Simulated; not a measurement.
Ga₃Pt₂: several calculations on one system

**1. Relaxation**

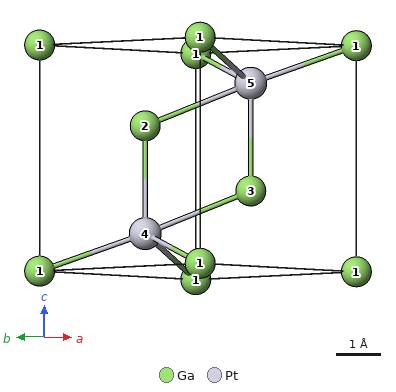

Starting structure of crystalline Ga$_{3}$Pt$_{2}$ (set up in P-3m1). The picture is a ball-and-stick view of the cell of the calculation, seen from a free direction.

Case: relaxed at 3 GPa.

All numbers below come from DFT r2SCAN, scalar-relativistic, plane waves, PAW.

The input:
```yaml
crystal:
  lattice:
    - [4.1983449106, 0.0, 0.0]
    - [-2.0991724553, 3.6358733465, 0.0]
    - [0.0, 0.0, 5.2108172148]
  atoms:
    - { symbol: Ga, position: [0.0, 0.0, 0.0] }
    - { symbol: Ga, position: [0.3333333333, 0.6666666667, 0.6434900404] }
    - { symbol: Ga, position: [0.6666666667, 0.3333333333, 0.3565099596] }
    - { symbol: Pt, position: [0.3333333333, 0.6666666667, 0.1669197516] }
    - { symbol: Pt, position: [0.6666666667, 0.3333333333, 0.8330802484] }
basis:
  ecutwfc: 500
kpoints:
  mp_grid: { grid: [12, 12, 8] }
hamiltonian:
  xc: r2scan
scf:
  occupations: { method: gaussian, width: 0.1 }
output:
  forces: true
  stress: true
  eigenvalues: true
relax:
  adjacent_minimum: "off"
  f_tol: 0.008
  max_steps: 50
  cell: { stress_tol: 0.08, p_target: 3.0 }
```

Command:
```bash
dft run input.yaml --threads 1 --pin off --max-ram 2560MiB --backend cpu --events-out ev --progress --plain --runs-dir out
```

Q: What does the optimiser find from here?

A: After 2 accepted moves (3 points after the start) the energy has fallen by 18.2 meV per cell of the calculation. With the target pressure of 3 GPa, the enthalpy E + pV changes by −3.9 meV per cell of the calculation. Largest force component: 0.0089 eV/Å at the start, 0.006 eV/Å at the end. The pressure goes from 4.64 to 2.99 GPa. The SCF was repeated once at an unchanged geometry on a basis and grid sized afresh for the cell, which shifted the energy by 0.4 meV per cell of the calculation at most. The atoms keep their places relative to the cell (all moves are under 0.005 Å). The volume changes by +1.0 %, with a = b 4.198 → 4.209 Å (+0.3 %), c 5.211 → 5.233 Å (+0.4 %). Some distances before and after: Ga2–Pt4 2.727 → 2.741 Å, Ga2–Pt4 (another image) 2.483 → 2.492 Å, Ga2–Pt5 2.618 → 2.625 Å, Ga1–Pt4 2.575 → 2.583 Å. The space group stays P-3m1 (No. 164). The run took 4.5 min on 1 thread of Arm Neoverse V1 (shared host), peak memory 0.83 GiB.

Step by step:

```tsv
step	E − E(0), meV/atom	largest force component, eV/Å	pressure, GPa	volume, Å³/atom	note
0	0.00	0.0089	4.64	15.908	
1	-4.77	0.0210	2.18	16.139	
2	-3.56	0.0059	2.98	16.060	
3	-3.64	0.0060	2.99	16.060	same geometry, new basis
```

**2. Relaxation**

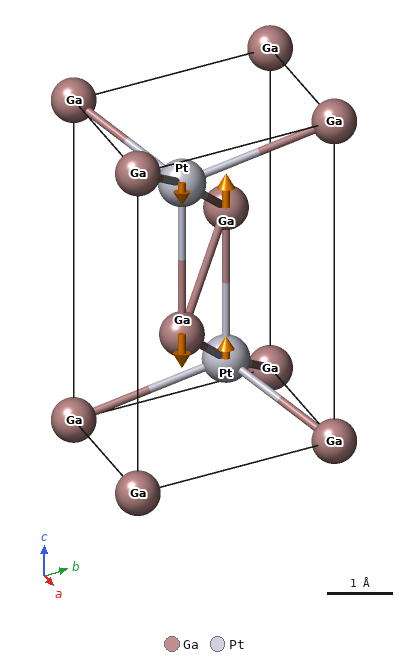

A relaxation of a crystal of Ga3Pt2 (set up in P-3m1). The starting structure is drawn; orange arrows show the displacements (the part carried along by the change of the cell is left out), 10 times their true length.

The picture is a ball-and-stick view of the cell of the calculation, seen slightly off an axis.

These are results of DFT r2SCAN, scalar-relativistic, plane waves, PAW, not measurements.

Input
```yaml
crystal:
  lattice:
    - [4.2200012107, 0.0, 0.0]
    - [-2.1100006054, 3.6546282525, 0.0]
    - [0.0, 0.0, 5.17]
  atoms:
    - { symbol: Ga, position: [0.0, 0.0, 0.0] }
    - { symbol: Ga, position: [0.3333333333, 0.6666666667, 0.633] }
    - { symbol: Ga, position: [0.6666666667, 0.3333333333, 0.367] }
    - { symbol: Pt, position: [0.3333333333, 0.6666666667, 0.16] }
    - { symbol: Pt, position: [0.6666666667, 0.3333333333, 0.84] }
basis:
  ecutwfc: 500
kpoints:
  mp_grid: { grid: [12, 12, 8] }
hamiltonian:
  xc: r2scan
scf:
  occupations: { method: gaussian, width: 0.1 }
output:
  forces: true
  stress: true
  eigenvalues: true
  write_density: true
  write_potential: true
  elf: true
  volumetric_format: npy
relax:
  adjacent_minimum: "off"
  f_tol: 0.005
  max_steps: 80
  cell: { stress_tol: 0.05 }
```

Run as
```bash
dft run input.yaml --threads 1 --pin off --max-ram 2560MiB --backend cpu --events-out ev --progress --plain --runs-dir out
```

What happened in the run?

Answer. After 5 accepted moves (6 points after the start) the energy has fallen by 12.4 meV per atom. The largest force component goes from 0.58 to 0.0026 eV/Å. Pressure: 4.46 GPa at the start and 0.01 GPa at the end. At 1 point the geometry stayed and the basis and grid were re-selected for the new cell (energy shift of 0.2 meV per atom at most each time). The largest moves relative to the cell, 0.055 Å, are those of Ga2 and Ga3. Ga3 goes along −c. Largest moves by element: Ga 0.055 Å, Pt 0.036 Å. The drawn cell changes as follows: a = b 4.220 → 4.238 Å (+0.4 %), c 5.170 → 5.260 Å (+1.7 %); the volume changes by +2.6 %. Near-neighbour distances that change, for instance: Ga2–Ga3 2.798 → 2.875 Å, Ga2–Pt4 2.445 → 2.507 Å, Ga2–Pt4 (another image) 2.725 → 2.753 Å, Ga1–Pt4 2.573 → 2.600 Å. The space group stays P-3m1 (No. 164). The run took 8.7 min on 1 thread of Arm Neoverse V1, with other jobs on the host, peak memory 0.83 GiB.

**3. A change**

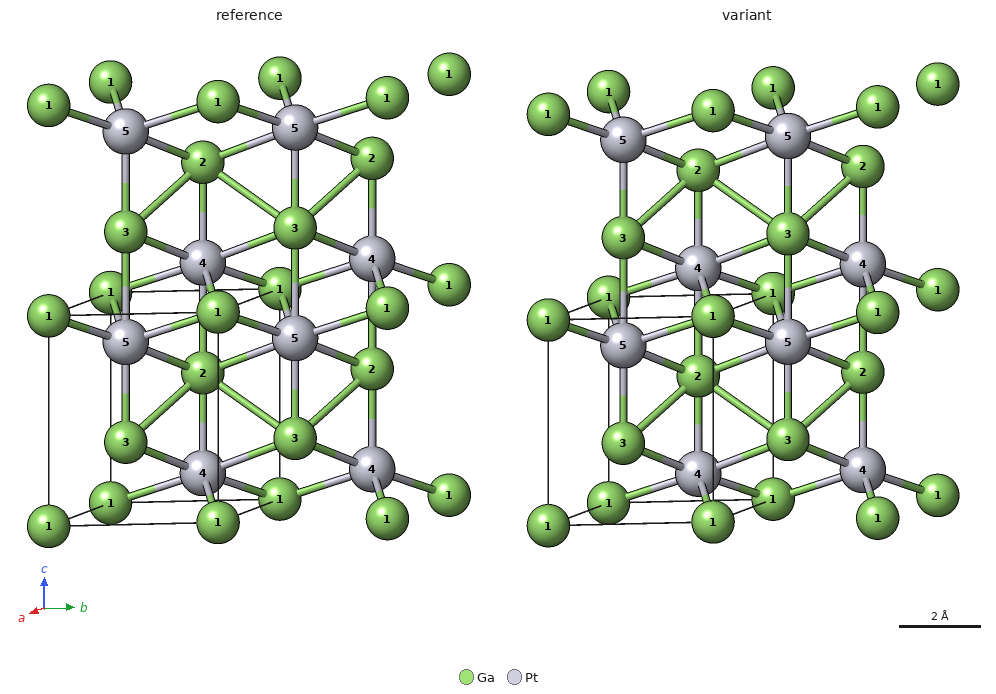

Left: crystalline Ga3Pt2 (set up in P-3m1). Right: the same structure after one change, at the same scale. The picture is a ball-and-stick view of the cell of the calculation, repeated 1 × 2 × 2 with one cell outlined, seen slightly off an axis.

Level of theory: DFT r2SCAN, scalar-relativistic, plane waves, PAW. Set-up: plane-wave cutoff 500 eV; k-point mesh 12 × 12 × 8; occupations gaussian; smearing width 0.1 eV; no spin polarisation.

The crystal is put under a hydrostatic pressure of 15 GPa. Cell and atoms are relaxed at that pressure.

Question: What does the change do?

Answer: The energy rises by 53.7 meV per atom. The pressure goes from 0.0 to 15.0 GPa. The volume changes by −7.7 %, with a = b 4.238 → 4.119 Å (−2.8 %), c 5.260 → 5.141 Å (−2.3 %). The largest moves relative to the cell, 0.006 Å, are those of Ga2 and Ga3. Ga2 goes along −c. Largest moves by element: Ga 0.006 Å, Pt 0.001 Å. Among the bonded contacts that change: Ga–Ga 2.875 → 2.792 Å, Ga–Pt 2.600 → 2.528 Å, Ga–Pt 2.642 → 2.573 Å, Ga–Pt 2.507 → 2.445 Å. The space group stays P-3m1 (No. 164).

**4. Series**

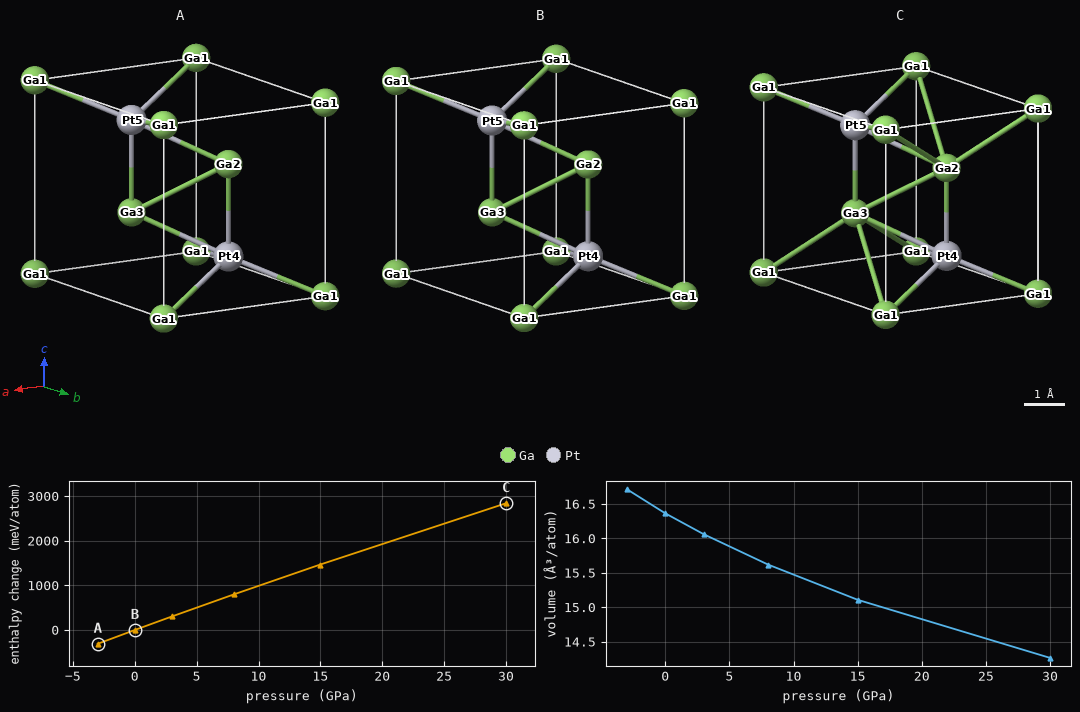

Members of a series of calculations on crystalline Ga3Pt2 (set up in P-3m1), marked on the first curve. The picture is a ball-and-stick view of the cell of the calculation, seen from a free direction.

The calculation used DFT r2SCAN, scalar-relativistic, plane waves, PAW. Settings: plane-wave cutoff 500 eV; k-point mesh 12 × 12 × 8; occupations gaussian; smearing width 0.1 eV; no spin polarisation.

How does the crystal respond to pressure?

The structure is relaxed at several pressures. A (pressure −3.0 GPa): enthalpy change −310 meV/atom, volume 16.71 Å³ per atom. B (pressure 0.0 GPa): enthalpy change 0.0 meV/atom, volume 16.36 Å³ per atom. C (pressure 30.0 GPa): enthalpy change 2841 meV/atom, volume 14.27 Å³ per atom. The rest compares A with C. The volume changes by −14.7 %, with a = b 4.273 → 4.036 Å (−5.6 %), c 5.285 → 5.057 Å (−4.3 %). Some distances before and after: Ga–Ga 2.899 → 2.733 Å, Ga–Ga 3.103 → 2.953 Å, Ga–Pt 2.619 → 2.477 Å.
